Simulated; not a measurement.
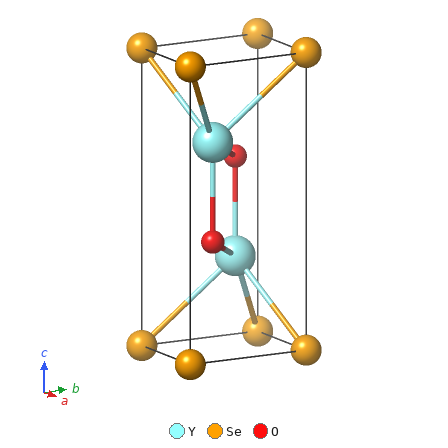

System: Y₂SeO₂, space group P-3m1 (No. 164). The picture shows the cell.

Structure:
```xyz
5
Lattice="3.8306 0.0000 0.0000 -1.9153 3.3174 0.0000 0.0000 0.0000 6.7995" Properties=species:S:1:pos:R:3 pbc="T T T"
Y     0.0000    2.2116    1.9787
Y     1.9153    1.1058    4.8208
Se    0.0000    0.0000    0.0000
O     0.0000    2.2116    4.2541
O     1.9153    1.1058    2.5454
```

Calculation: deformation of a crystal at fixed volume, lengths along the axis scaled against those across it, fractional coordinates fixed, by plane-wave density functional theory with PAW datasets, free energies less that of the undisturbed cell, pressure positive in compression; scalar-relativistic. Level: PBEsol, no spin polarisation.

- wave cutoff: 420 eV
- k mesh: 9×9×6
- occupations: Gaussian
- smearing width: 0.05 eV
- k shift: (0, 0, 0) (mesh steps)
- start: as given
- path: axial
- axis direction: (0, 0, 1) (Cartesian unit vector)

Describe the result: the energy change, pressure and gap on the k mesh against relative axial ratio. The relative axial ratio takes the values 0.80, 0.85, 0.92, 0.96, 1.00, 1.05, 1.10, 1.20, 1.30.

The energy change is 230 meV/atom at relative axial ratio 0.80 and 327 meV/atom at 1.30; the lowest computed point is at relative axial ratio 1.00 (0 meV/atom). The pressure goes from 3.861 GPa at relative axial ratio 0.80 to 3.832 GPa at 1.30, not monotonically, with a low of −2.899 GPa at 1.00, and changes sign near 0.87 and 1.19. The gap on the k mesh is zero at relative axial ratio 1.30 and open elsewhere, at most 2.710 eV at 0.80.

| axial ratio relative to the start | energy change (meV/atom) | pressure (GPa) | gap on the k mesh (eV) |
| --- | --- | --- | --- |
| 0.80 | 230 | 3.861 | 2.710 |
| 0.85 | 121 | 0.747 | 2.646 |
| 0.92 | 32 | −1.860 | 2.425 |
| 0.96 | 8 | −2.603 | 2.258 |
| 1.00 | 0 | −2.899 | 2.059 |
| 1.05 | 11 | −2.738 | 1.770 |
| 1.10 | 41 | −2.084 | 1.437 |
| 1.20 | 155 | 0.361 | 0.673 |
| 1.30 | 327 | 3.832 | 0.000 |

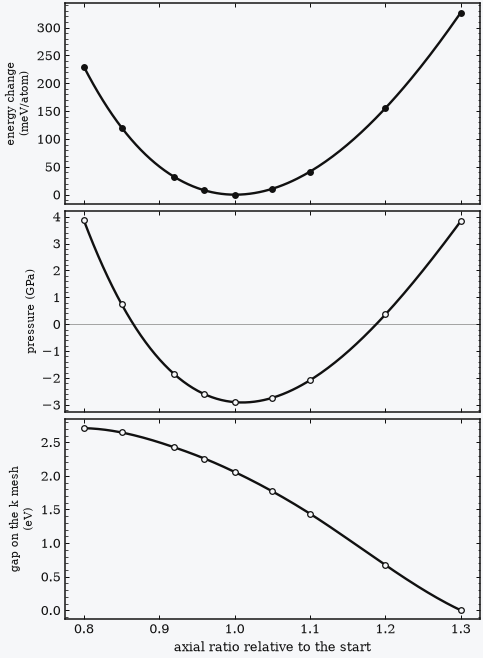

Caveats: gap closes along the scan on a mesh chosen for the insulator; odd k mesh can miss points on the zone edge; reference crystal is not relaxed; the atomic fractions, and in a volume scan the shape, are frozen while scaling, which makes layered, chain and framework solids too stiff.

Cost: 9 of the runs behind this (PBEsol single point; inputs of 5 atoms) took 9.6 to 11 s of wall time each (median 10 s), on one thread (processor not recorded). The program was a development build.
